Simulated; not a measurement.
**Nudged elastic band, with input and output: B$_{8}$As$_{7}$ (charge +3) (part 2 of 3)**

The same run, continued: B$_{8}$As$_{7}$ (defect cell, 15 atoms in the cell, total charge +3); DFT PBEsol, scalar-relativistic, plane waves, PAW, no spin polarisation; cutoff 420 eV, 4×4×4 k-mesh, Gaussian smearing of 0.05 eV. The structure derives from an entry of the Crystallography Open Database. The run did not end well. It belongs to a series of runs on one base structure; here: band between the two ends. The run did not end well; see the last part.

Geometry of the input (Å; fractional positions):
```
0.0000  4.7679  -4.7679
4.7679  4.7679  0.0000
4.7679  0.0000  -4.7679
B  -0.0206  -0.0206  0.5619
B  -0.0038  0.5013  0.5013
B  0.5013  -0.0038  0.5013
B  0.5013  0.5013  0.5013
B  -0.0206  -0.0206  0.9794
B  -0.0206  0.5619  0.9794
B  0.5619  -0.0206  0.9794
B  0.5013  0.5013  0.9962
As 0.1305  0.6195  0.1305
As 0.6195  0.1305  0.1305
As 0.6195  0.6195  0.1305
As 0.1305  0.1305  0.6195
As 0.1305  0.6195  0.6195
As 0.6195  0.1305  0.6195
As 0.6250  0.6250  0.6250
```

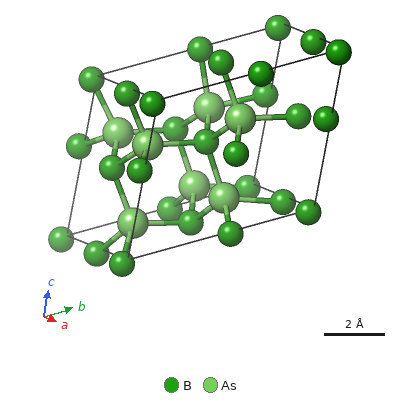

Fig. 1: The structure as given in the input (ball-and-stick view of the cell of the calculation, seen slightly off an axis).

### What the program printed, continued
```
SCF iter   1: F=—  HF=-34933.729115 eV  |F-HF|=—  |Δ(HF+E_count)|=         —  Δρ=6.53e-2  dr2=1.63e1  ethr=1.77e-3  ⟨swp⟩=6.0  Hψ=10944  notcnv=0  defer=47
preconditioner: auto → Resta (q_TF=auto, 2.492 Å⁻¹)  ε∞=4.6  [insulator: Δε(μ)=0.130 eV  Ē_g=9.929 eV  σ=0.050 eV  W_gap=0.93  n_scr=58 (ndim 8)  ℏωp=18.9 eV  f_vac=0.002  D(μ)=0.21/eV (n_scr^D=0)  ε∞_Penn≈4.6]
SCF iter   2: F=—  HF=-34928.756899 eV  |F-HF|=—  |Δ(HF+E_count)|=    4.97e0  Δρ=3.11e-2  dr2=2.91e0  ethr=1.77e-3  ⟨swp⟩=3.2  Hψ=6008  notcnv=0  defer=294
SCF iter   3: F=—  HF=-34927.403679 eV  |F-HF|=—  |Δ(HF+E_count)|=    1.35e0  Δρ=1.24e-2  dr2=4.51e-1  ethr=1.77e-3  ⟨swp⟩=4.0  Hψ=5232  notcnv=0  defer=294
SCF iter   4: F=—  HF=-34927.248432 eV  |F-HF|=—  |Δ(HF+E_count)|=   1.55e-1  Δρ=3.39e-3  dr2=6.10e-2  ethr=3.58e-4  ⟨swp⟩=2.4  Hψ=5739  notcnv=0  defer=314
SCF iter   5: F=—  HF=-34927.230829 eV  |F-HF|=—  |Δ(HF+E_count)|=   1.76e-2  Δρ=1.01e-3  dr2=5.15e-3  ethr=4.84e-5  ⟨swp⟩=2.1  Hψ=5011  notcnv=0  defer=314
SCF iter   6: F=—  HF=-34927.230586 eV  |F-HF|=—  |Δ(HF+E_count)|=   2.43e-4  Δρ=4.77e-4  dr2=8.74e-4  ethr=4.09e-6  ⟨swp⟩=2.0  Hψ=4761  notcnv=0  defer=314
SCF iter   7: F=—  HF=-34927.230568 eV  |F-HF|=—  |Δ(HF+E_count)|=   1.83e-5  Δρ=1.43e-4  dr2=6.96e-5  ethr=6.94e-7  ⟨swp⟩=2.0  Hψ=4757  notcnv=0  defer=314
SCF iter   8: F=—  HF=-34927.230540 eV  |F-HF|=—  |Δ(HF+E_count)|=   2.78e-5  Δρ=4.35e-5  dr2=6.10e-6  ethr=5.52e-8  ⟨swp⟩=2.0  Hψ=4862  notcnv=0  defer=314
SCF iter   9: F=—  HF=-34927.230535 eV  |F-HF|=—  |Δ(HF+E_count)|=   5.22e-6  Δρ=1.74e-5  dr2=1.26e-6  ethr=4.84e-9  ⟨swp⟩=2.0  Hψ=4763  notcnv=0  defer=314
SCF iter  10: F=-34927.230535 eV  HF=-34927.230535 eV  |F-HF|=2.82e-8  |Δ(HF+E_count)|=   5.12e-7  Δρ=3.44e-6  dr2=4.32e-8  ethr=7.94e-11  ⟨swp⟩=3.0  Hψ=10446  notcnv=0
SCF 4 converged in 10 iterations: F = -34927.230535 eV  dr2 = 4.32e-8
  greatest PAW one-centre occupation: 1.000 electrons in one spin orbital (limit 2), on the As atom at site 8 (counted from 0), in its partial waves of l = 2
NEB image 3
SCF iter   1: F=—  HF=-34938.544714 eV  |F-HF|=—  |Δ(HF+E_count)|=         —  Δρ=6.69e-2  dr2=1.79e1  ethr=1.77e-3  ⟨swp⟩=5.8  Hψ=10841  notcnv=0  defer=99
SCF iter   2: F=—  HF=-34933.211005 eV  |F-HF|=—  |Δ(HF+E_count)|=    5.33e0  Δρ=3.12e-2  dr2=2.90e0  ethr=1.77e-3  ⟨swp⟩=3.3  Hψ=5949  notcnv=0  defer=324
SCF iter   3: F=—  HF=-34931.875203 eV  |F-HF|=—  |Δ(HF+E_count)|=    1.34e0  Δρ=9.66e-3  dr2=2.90e-1  ethr=1.77e-3  ⟨swp⟩=3.7  Hψ=5217  notcnv=0  defer=324
SCF iter   4: F=—  HF=-34931.755397 eV  |F-HF|=—  |Δ(HF+E_count)|=   1.20e-1  Δρ=4.71e-3  dr2=1.03e-1  ethr=2.30e-4  ⟨swp⟩=3.3  Hψ=5886  notcnv=0  defer=337
SCF iter   5: F=—  HF=-34931.740106 eV  |F-HF|=—  |Δ(HF+E_count)|=   1.53e-2  Δρ=1.22e-3  dr2=6.44e-3  ethr=8.18e-5  ⟨swp⟩=2.7  Hψ=3531  notcnv=0  defer=337
SCF iter   6: F=—  HF=-34931.739402 eV  |F-HF|=—  |Δ(HF+E_count)|=   7.05e-4  Δρ=4.47e-4  dr2=1.06e-3  ethr=5.11e-6  ⟨swp⟩=2.0  Hψ=3840  notcnv=0  defer=337
SCF iter   7: F=—  HF=-34931.739473 eV  |F-HF|=—  |Δ(HF+E_count)|=   7.15e-5  Δρ=2.32e-4  dr2=2.10e-4  ethr=8.41e-7  ⟨swp⟩=2.0  Hψ=3840  notcnv=0  defer=337
SCF iter   8: F=—  HF=-34931.739497 eV  |F-HF|=—  |Δ(HF+E_count)|=   2.42e-5  Δρ=8.38e-5  dr2=3.30e-5  ethr=1.67e-7  ⟨swp⟩=2.0  Hψ=3842  notcnv=0  defer=337
SCF iter   9: F=—  HF=-34931.739450 eV  |F-HF|=—  |Δ(HF+E_count)|=   4.73e-5  Δρ=2.25e-5  dr2=2.32e-6  ethr=2.62e-8  ⟨swp⟩=2.0  Hψ=3422  notcnv=0  defer=337
SCF iter  10: F=—  HF=-34931.739450 eV  |F-HF|=—  |Δ(HF+E_count)|=   3.50e-7  Δρ=7.41e-6  dr2=2.72e-7  ethr=1.84e-9  ⟨swp⟩=2.0  Hψ=4745  notcnv=0  defer=337
SCF iter  11: F=-34931.739450 eV  HF=-34931.739450 eV  |F-HF|=9.22e-9  |Δ(HF+E_count)|=   4.47e-8  Δρ=2.47e-6  dr2=2.08e-8  ethr=7.94e-11  ⟨swp⟩=4.0  Hψ=9764  notcnv=0
SCF 5 converged in 11 iterations: F = -34931.739450 eV  dr2 = 2.08e-8
NEB iter   1: max|band force component| = 2.623e1 eV/Å  barrier→ = 8.2284 eV  barrier← = 8.2284 eV  CI = image 2  Δτ_max = 0.1819 Å  (54 SCF iters)
NEB image 1
Initial density: handed on by an earlier stage of this run
Initial wavefunctions: those handed on with the density
iter 1 solved again at ethr=1.16e-3 eV; its pass at ethr=3.10e-3 eV (dr2=1.46e0 eV) is discarded
SCF iter   1: F=—  HF=-34933.719706 eV  |F-HF|=—  |Δ(HF+E_count)|=         —  Δρ=2.57e-2  dr2=1.46e0  ethr=1.16e-3  ⟨swp⟩=2.4  Hψ=12145  notcnv=0
preconditioner: auto → LDOS  [metal: Δε(μ)=0.017 eV  Ē_g=9.640 eV  σ=0.050 eV  W_gap=0.18  n_scr=58 (ndim 8)  ℏωp=18.9 eV  f_vac=0.038  D(μ)=3.19/eV (n_scr^D=14)  β→1.0]
SCF iter   2: F=—  HF=-34933.546047 eV  |F-HF|=—  |Δ(HF+E_count)|=   1.74e-1  Δρ=1.16e-2  dr2=6.60e-1  ethr=1.16e-3  ⟨swp⟩=4.8  Hψ=6801  notcnv=0  defer=31
SCF iter   3: F=—  HF=-34933.356409 eV  |F-HF|=—  |Δ(HF+E_count)|=   1.90e-1  Δρ=2.02e-3  dr2=2.04e-2  ethr=5.24e-4  ⟨swp⟩=3.5  Hψ=5459  notcnv=0  defer=137
SCF iter   4: F=—  HF=-34933.353498 eV  |F-HF|=—  |Δ(HF+E_count)|=   2.91e-3  Δρ=6.58e-4  dr2=1.98e-3  ethr=1.62e-5  ⟨swp⟩=2.0  Hψ=5198  notcnv=0  defer=192
SCF iter   5: F=—  HF=-34933.353247 eV  |F-HF|=—  |Δ(HF+E_count)|=   2.51e-4  Δρ=3.09e-4  dr2=4.17e-4  ethr=1.57e-6  ⟨swp⟩=2.0  Hψ=3368  notcnv=0  defer=192
SCF iter   6: F=—  HF=-34933.353195 eV  |F-HF|=—  |Δ(HF+E_count)|=   5.24e-5  Δρ=1.32e-4  dr2=8.62e-5  ethr=3.31e-7  ⟨swp⟩=2.0  Hψ=3234  notcnv=0  defer=192
SCF iter   7: F=—  HF=-34933.353130 eV  |F-HF|=—  |Δ(HF+E_count)|=   6.48e-5  Δρ=4.90e-5  dr2=1.05e-5  ethr=6.84e-8  ⟨swp⟩=2.0  Hψ=3281  notcnv=0  defer=192
SCF iter   8: F=—  HF=-34933.353129 eV  |F-HF|=—  |Δ(HF+E_count)|=   1.44e-6  Δρ=1.70e-5  dr2=1.56e-6  ethr=8.30e-9  ⟨swp⟩=2.0  Hψ=3342  notcnv=0  defer=192
SCF iter   9: F=-34933.353128 eV  HF=-34933.353128 eV  |F-HF|=4.41e-8  |Δ(HF+E_count)|=   3.29e-7  Δρ=5.39e-6  dr2=9.74e-8  ethr=7.94e-11  ⟨swp⟩=3.0  Hψ=10938  notcnv=0
SCF 6 converged in 9 iterations: F = -34933.353128 eV  dr2 = 9.74e-8
NEB image 2
iter 1 solved again at ethr=1.52e-3 eV; its pass at ethr=3.10e-3 eV (dr2=1.91e0 eV) is discarded
SCF iter   1: F=—  HF=-34931.497524 eV  |F-HF|=—  |Δ(HF+E_count)|=         —  Δρ=3.08e-2  dr2=1.92e0  ethr=1.52e-3  ⟨swp⟩=1.9  Hψ=12216  notcnv=0
preconditioner: auto → Resta (q_TF=auto, 2.492 Å⁻¹)  ε∞=5.0  [insulator: Δε(μ)=0.051 eV  Ē_g=9.469 eV  σ=0.050 eV  W_gap=0.52  n_scr=58 (ndim 8)  ℏωp=18.9 eV  f_vac=0.007  D(μ)=1.42/eV (n_scr^D=0)  ε∞_Penn≈5.0]
SCF iter   2: F=—  HF=-34931.096647 eV  |F-HF|=—  |Δ(HF+E_count)|=   4.01e-1  Δρ=1.55e-2  dr2=4.57e-1  ethr=1.52e-3  ⟨swp⟩=2.7  Hψ=3481  notcnv=0
SCF iter   3: F=—  HF=-34930.993994 eV  |F-HF|=—  |Δ(HF+E_count)|=   1.03e-1  Δρ=1.72e-3  dr2=9.25e-3  ethr=3.63e-4  ⟨swp⟩=3.4  Hψ=5729  notcnv=0
SCF iter   4: F=—  HF=-34930.994179 eV  |F-HF|=—  |Δ(HF+E_count)|=   1.84e-4  Δρ=5.84e-4  dr2=7.37e-4  ethr=7.34e-6  ⟨swp⟩=2.0  Hψ=5485  notcnv=0  defer=24
SCF iter   5: F=—  HF=-34930.993762 eV  |F-HF|=—  |Δ(HF+E_count)|=   4.17e-4  Δρ=1.67e-4  dr2=8.60e-5  ethr=5.85e-7  ⟨swp⟩=2.0  Hψ=4962  notcnv=0  defer=24
SCF iter   6: F=—  HF=-34930.993717 eV  |F-HF|=—  |Δ(HF+E_count)|=   4.54e-5  Δρ=6.18e-5  dr2=1.11e-5  ethr=6.83e-8  ⟨swp⟩=2.0  Hψ=4959  notcnv=0  defer=24
SCF iter   7: F=—  HF=-34930.993722 eV  |F-HF|=—  |Δ(HF+E_count)|=   5.65e-6  Δρ=1.29e-5  dr2=5.41e-7  ethr=8.80e-9  ⟨swp⟩=2.0  Hψ=3675  notcnv=0  defer=24
SCF iter   8: F=—  HF=-34930.993723 eV  |F-HF|=—  |Δ(HF+E_count)|=   2.29e-7  Δρ=4.98e-6  dr2=8.71e-8  ethr=7.94e-11  ⟨swp⟩=4.7  Hψ=9814  notcnv=0
SCF iter   9: F=-34930.993723 eV  HF=-34930.993723 eV  |F-HF|=4.62e-9  |Δ(HF+E_count)|=   5.29e-8  Δρ=2.27e-6  dr2=1.62e-8  ethr=6.92e-11  ⟨swp⟩=4.0  Hψ=9759  notcnv=0
SCF 7 converged in 9 iterations: F = -34930.993723 eV  dr2 = 1.62e-8
NEB image 3
iter 1 solved again at ethr=1.16e-3 eV; its pass at ethr=3.10e-3 eV (dr2=1.46e0 eV) is discarded
SCF iter   1: F=—  HF=-34933.719703 eV  |F-HF|=—  |Δ(HF+E_count)|=         —  Δρ=2.57e-2  dr2=1.46e0  ethr=1.16e-3  ⟨swp⟩=2.5  Hψ=12131  notcnv=0
SCF iter   2: F=—  HF=-34933.546040 eV  |F-HF|=—  |Δ(HF+E_count)|=   1.74e-1  Δρ=1.16e-2  dr2=6.60e-1  ethr=1.16e-3  ⟨swp⟩=4.8  Hψ=6804  notcnv=0  defer=31
SCF iter   3: F=—  HF=-34933.356409 eV  |F-HF|=—  |Δ(HF+E_count)|=   1.90e-1  Δρ=2.02e-3  dr2=2.04e-2  ethr=5.24e-4  ⟨swp⟩=3.6  Hψ=5553  notcnv=0  defer=134
SCF iter   4: F=—  HF=-34933.353489 eV  |F-HF|=—  |Δ(HF+E_count)|=   2.92e-3  Δρ=6.58e-4  dr2=1.97e-3  ethr=1.62e-5  ⟨swp⟩=2.0  Hψ=5198  notcnv=0  defer=191
SCF iter   5: F=—  HF=-34933.353241 eV  |F-HF|=—  |Δ(HF+E_count)|=   2.48e-4  Δρ=3.08e-4  dr2=4.16e-4  ethr=1.57e-6  ⟨swp⟩=2.0  Hψ=3368  notcnv=0  defer=191
SCF iter   6: F=—  HF=-34933.353189 eV  |F-HF|=—  |Δ(HF+E_count)|=   5.22e-5  Δρ=1.32e-4  dr2=8.63e-5  ethr=3.30e-7  ⟨swp⟩=2.0  Hψ=3234  notcnv=0  defer=191
SCF iter   7: F=—  HF=-34933.353126 eV  |F-HF|=—  |Δ(HF+E_count)|=   6.31e-5  Δρ=4.90e-5  dr2=1.04e-5  ethr=6.85e-8  ⟨swp⟩=2.0  Hψ=3285  notcnv=0  defer=193
SCF iter   8: F=—  HF=-34933.353125 eV  |F-HF|=—  |Δ(HF+E_count)|=   1.44e-6  Δρ=1.70e-5  dr2=1.57e-6  ethr=8.27e-9  ⟨swp⟩=2.0  Hψ=3350  notcnv=0  defer=193
SCF iter   9: F=-34933.353124 eV  HF=-34933.353124 eV  |F-HF|=4.41e-8  |Δ(HF+E_count)|=   3.29e-7  Δρ=5.40e-6  dr2=9.74e-8  ethr=7.94e-11  ⟨swp⟩=3.0  Hψ=11180  notcnv=0
SCF 8 converged in 9 iterations: F = -34933.353124 eV  dr2 = 9.74e-8
NEB iter   2: max|band force component| = 1.061e1 eV/Å  barrier→ = 4.4652 eV  barrier← = 4.4652 eV  CI = image 2  Δτ_max = 0.1604 Å  (27 SCF iters)
[... from here on the SCF iterations and repeated set-up lines of each step are left out, up to the last step ...]
NEB image 1
SCF 9 converged in 10 iterations: F = -34933.940137 eV  dr2 = 1.73e-8
NEB image 2
SCF 10 converged in 8 iterations: F = -34932.005227 eV  dr2 = 7.83e-8
NEB image 3
SCF 11 converged in 10 iterations: F = -34933.940136 eV  dr2 = 1.73e-8
NEB iter   3: max|band force component| = 4.904e0 eV/Å  barrier→ = 3.4537 eV  barrier← = 3.4537 eV  CI = image 2  Δτ_max = 0.1723 Å  (28 SCF iters)
NEB image 1
SCF 12 converged in 9 iterations: F = -34934.227399 eV  dr2 = 2.69e-8
NEB image 2
SCF 13 converged in 10 iterations: F = -34932.443780 eV  dr2 = 2.12e-8
NEB image 3
SCF 14 converged in 9 iterations: F = -34934.227399 eV  dr2 = 2.70e-8
NEB iter   4: max|band force component| = 2.022e0 eV/Å  barrier→ = 3.0152 eV  barrier← = 3.0152 eV  CI = image 2  Δτ_max = 0.1539 Å  (28 SCF iters)
NEB image 1
iter 1 solved again at ethr=2.40e-5 eV; its pass at ethr=3.10e-3 eV (dr2=3.02e-2 eV) is discarded
SCF iter   1: F=—  HF=-34934.190959 eV  |F-HF|=—  |Δ(HF+E_count)|=         —  Δρ=4.28e-3  dr2=3.03e-2  ethr=2.40e-5  ⟨swp⟩=2.4  Hψ=9535  notcnv=0
preconditioner: auto → LDOS  [metal: Δε(μ)=0.037 eV  Ē_g=9.621 eV  σ=0.050 eV  W_gap=0.40  n_scr=58 (ndim 8)  ℏωp=18.9 eV  f_vac=0.037  D(μ)=4.21/eV (n_scr^D=26)  β→1.0]
SCF iter   2: F=—  HF=-34934.187426 eV  |F-HF|=—  |Δ(HF+E_count)|=   3.53e-3  Δρ=1.93e-3  dr2=1.50e-2  ethr=2.40e-5  ⟨swp⟩=2.6  Hψ=5688  notcnv=0
SCF iter   3: F=—  HF=-34934.182813 eV  |F-HF|=—  |Δ(HF+E_count)|=   4.61e-3  Δρ=3.88e-4  dr2=8.42e-4  ethr=1.19e-5  ⟨swp⟩=2.0  Hψ=5611  notcnv=0
SCF iter   4: F=—  HF=-34934.182702 eV  |F-HF|=—  |Δ(HF+E_count)|=   1.11e-4  Δρ=1.69e-4  dr2=1.30e-4  ethr=6.68e-7  ⟨swp⟩=2.0  Hψ=3423  notcnv=0
SCF iter   5: F=—  HF=-34934.182680 eV  |F-HF|=—  |Δ(HF+E_count)|=   2.15e-5  Δρ=8.69e-5  dr2=3.17e-5  ethr=1.03e-7  ⟨swp⟩=2.0  Hψ=3434  notcnv=0
SCF iter   6: F=—  HF=-34934.182630 eV  |F-HF|=—  |Δ(HF+E_count)|=   5.07e-5  Δρ=2.77e-5  dr2=4.47e-6  ethr=2.51e-8  ⟨swp⟩=2.0  Hψ=3349  notcnv=0
SCF iter   7: F=—  HF=-34934.182629 eV  |F-HF|=—  |Δ(HF+E_count)|=   6.49e-7  Δρ=7.90e-6  dr2=1.80e-7  ethr=3.55e-9  ⟨swp⟩=2.0  Hψ=3436  notcnv=0
SCF iter   8: F=-34934.182629 eV  HF=-34934.182629 eV  |F-HF|=5.47e-9  |Δ(HF+E_count)|=   4.69e-9  Δρ=2.11e-6  dr2=1.73e-8  ethr=7.94e-11  ⟨swp⟩=4.0  Hψ=8500  notcnv=0
SCF 15 converged in 8 iterations: F = -34934.182629 eV  dr2 = 1.73e-8
NEB image 2
iter 1 solved again at ethr=2.93e-4 eV; its pass at ethr=3.10e-3 eV (dr2=3.69e-1 eV) is discarded
SCF iter   1: F=—  HF=-34932.623891 eV  |F-HF|=—  |Δ(HF+E_count)|=         —  Δρ=1.29e-2  dr2=3.67e-1  ethr=2.93e-4  ⟨swp⟩=2.9  Hψ=10788  notcnv=0
preconditioner: auto → Kerker (q_TF=auto, 2.492 Å⁻¹)  [metal: Δε(μ)=0.021 eV  Ē_g=9.395 eV  σ=0.050 eV  W_gap=0.23  n_scr=58 (ndim 8)  ℏωp=18.9 eV  f_vac=0.001  D(μ)=4.64/eV (n_scr^D=26)]
SCF iter   2: F=—  HF=-34932.553014 eV  |F-HF|=—  |Δ(HF+E_count)|=   7.09e-2  Δρ=6.69e-3  dr2=9.46e-2  ethr=2.91e-4  ⟨swp⟩=2.9  Hψ=3696  notcnv=0
SCF iter   3: F=—  HF=-34932.530487 eV  |F-HF|=—  |Δ(HF+E_count)|=   2.25e-2  Δρ=7.11e-4  dr2=2.35e-3  ethr=7.50e-5  ⟨swp⟩=2.9  Hψ=5729  notcnv=0
SCF iter   4: F=—  HF=-34932.530502 eV  |F-HF|=—  |Δ(HF+E_count)|=   1.52e-5  Δρ=3.33e-4  dr2=4.41e-4  ethr=1.87e-6  ⟨swp⟩=2.0  Hψ=5119  notcnv=0
SCF iter   5: F=—  HF=-34932.530361 eV  |F-HF|=—  |Δ(HF+E_count)|=   1.41e-4  Δρ=1.54e-4  dr2=1.30e-4  ethr=3.50e-7  ⟨swp⟩=2.0  Hψ=5054  notcnv=0
SCF iter   6: F=—  HF=-34932.530344 eV  |F-HF|=—  |Δ(HF+E_count)|=   1.73e-5  Δρ=6.39e-5  dr2=2.96e-5  ethr=1.03e-7  ⟨swp⟩=2.0  Hψ=5041  notcnv=0
SCF iter   7: F=—  HF=-34932.530297 eV  |F-HF|=—  |Δ(HF+E_count)|=   4.66e-5  Δρ=1.93e-5  dr2=1.79e-6  ethr=2.35e-8  ⟨swp⟩=2.0  Hψ=3395  notcnv=0
SCF iter   8: F=—  HF=-34932.530297 eV  |F-HF|=—  |Δ(HF+E_count)|=   2.29e-7  Δρ=6.74e-6  dr2=1.99e-7  ethr=1.42e-9  ⟨swp⟩=2.0  Hψ=5031  notcnv=0
SCF iter   9: F=-34932.530297 eV  HF=-34932.530297 eV  |F-HF|=6.09e-8  |Δ(HF+E_count)|=   2.99e-8  Δρ=2.52e-6  dr2=2.82e-8  ethr=7.94e-11  ⟨swp⟩=4.0  Hψ=9733  notcnv=0
SCF 16 converged in 9 iterations: F = -34932.530297 eV  dr2 = 2.82e-8
NEB image 3
iter 1 solved again at ethr=2.40e-5 eV; its pass at ethr=3.10e-3 eV (dr2=3.02e-2 eV) is discarded
SCF iter   1: F=—  HF=-34934.190956 eV  |F-HF|=—  |Δ(HF+E_count)|=         —  Δρ=4.28e-3  dr2=3.03e-2  ethr=2.40e-5  ⟨swp⟩=2.4  Hψ=9511  notcnv=0
SCF iter   2: F=—  HF=-34934.187418 eV  |F-HF|=—  |Δ(HF+E_count)|=   3.54e-3  Δρ=1.93e-3  dr2=1.50e-2  ethr=2.40e-5  ⟨swp⟩=2.6  Hψ=5687  notcnv=0
SCF iter   3: F=—  HF=-34934.182805 eV  |F-HF|=—  |Δ(HF+E_count)|=   4.61e-3  Δρ=3.88e-4  dr2=8.41e-4  ethr=1.19e-5  ⟨swp⟩=2.0  Hψ=5611  notcnv=0
SCF iter   4: F=—  HF=-34934.182696 eV  |F-HF|=—  |Δ(HF+E_count)|=   1.09e-4  Δρ=1.69e-4  dr2=1.30e-4  ethr=6.68e-7  ⟨swp⟩=2.0  Hψ=3423  notcnv=0
SCF iter   5: F=—  HF=-34934.182679 eV  |F-HF|=—  |Δ(HF+E_count)|=   1.72e-5  Δρ=8.69e-5  dr2=3.17e-5  ethr=1.03e-7  ⟨swp⟩=2.0  Hψ=3434  notcnv=0
SCF iter   6: F=—  HF=-34934.182627 eV  |F-HF|=—  |Δ(HF+E_count)|=   5.19e-5  Δρ=2.77e-5  dr2=4.47e-6  ethr=2.51e-8  ⟨swp⟩=2.0  Hψ=3349  notcnv=0
SCF iter   7: F=—  HF=-34934.182627 eV  |F-HF|=—  |Δ(HF+E_count)|=   6.48e-7  Δρ=7.90e-6  dr2=1.81e-7  ethr=3.55e-9  ⟨swp⟩=2.0  Hψ=3436  notcnv=0
SCF iter   8: F=-34934.182627 eV  HF=-34934.182627 eV  |F-HF|=5.54e-9  |Δ(HF+E_count)|=   4.29e-9  Δρ=2.12e-6  dr2=1.74e-8  ethr=7.94e-11  ⟨swp⟩=4.0  Hψ=8501  notcnv=0
SCF 17 converged in 8 iterations: F = -34934.182627 eV  dr2 = 1.74e-8
NEB iter   5: max|band force component| = 4.544e-1 eV/Å  barrier→ = 2.9287 eV  barrier← = 2.9287 eV  CI = image 2  Δτ_max = 0.0711 Å  (25 SCF iters)
```

The PBEsol path search behind this (15 atoms in its input) lasted 4.8 min of wall time on 4 threads of Arm Neoverse V2, with a peak memory of 2 GiB. Launch command: `dft run input.yaml --threads 4 --pin off --max-ram 9216MiB --backend cpu --events-out ev --progress --plain --runs-dir out`. The host was shared, and the program was a development build.
